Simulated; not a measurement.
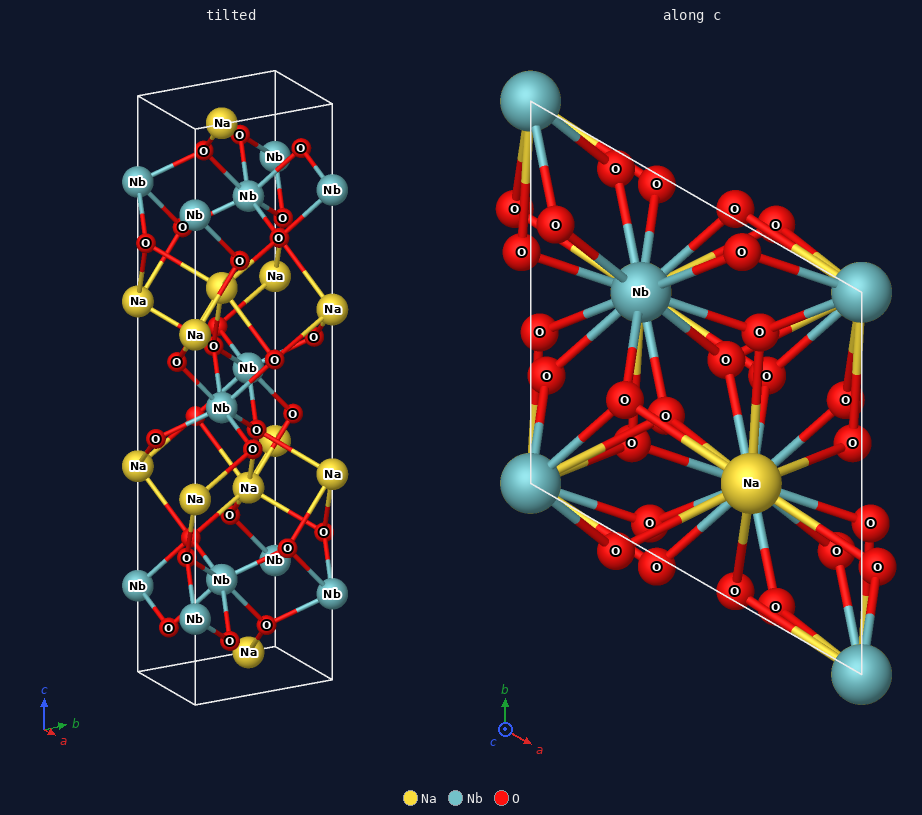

This ball-and-stick model is shown slightly off an axis and along the c axis. Thin lines show the conventional unit cell, with boundary atoms drawn in all their periodic places. Cell: a = 5.33 Å, b = 5.33 Å, c = 15.59 Å, α = 90.00°, β = 90.00°, γ = 120.00°.

Shown is a structure as deposited in the Crystallography Open Database, scaled to 99.7 % of the listed volume, as it stood before any relaxation. It went into a calculation with the program.

**What is this?**

Formula: NaNbO3. It belongs to space group R-3 (No. 148) and has a rhombohedral (trigonal R) lattice. In the cell are 6 Na, 6 Nb, 18 O, which makes 6 formula units. Each Na atom is coordinated by six O at about 2.4 Å. The Nb atoms are each bonded to six O at about 2.0 to 2.1 Å. O is coordinated by two Na and two Nb (about 2.4 Å to Na, 2.0 to 2.1 Å to Nb). Not all metal-metal contacts are counted. With all bonds counted the structure is a three-dimensional framework. Leaving out the bonds to Na, what remains is NbO3 layers parallel to (001).

Computational set-up: DFT, PAW plane waves, r2SCAN, a kinetic-energy cutoff of 500 eV, k-points about 0.24 Å⁻¹ apart, Fermi-Dirac smearing of 0.1 eV, no spin polarisation.

**Metal or not?**

An insulator at this level, with a gap of 4.28 eV on the k-mesh.

**What are the atomic charges by Bader's partition?**

Na +0.89 e; Nb +2.82 e; O -1.24 e.

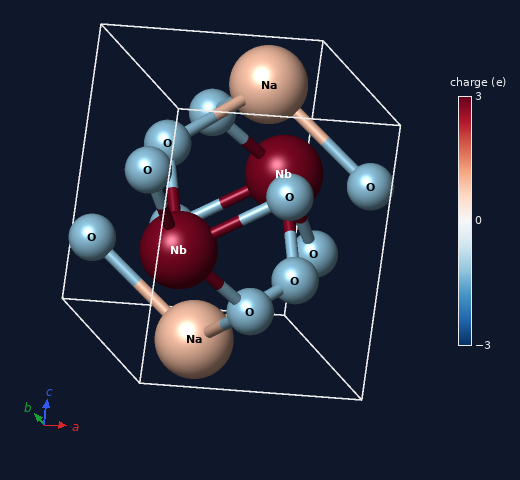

The atoms coloured by those charges. The run's cell of 10 atoms is drawn, so axes and origin can differ from the first picture.

**Does this geometry sit at a stationary point of the energy?**

No. The largest force is 1.35 eV/Å, on O. The pressure is -2.3 GPa, so the cell would contract.

Timing: the run behind this (10 atoms in its input) took 2.3 min (wall time) on one thread (processor not recorded). The program was a development build.
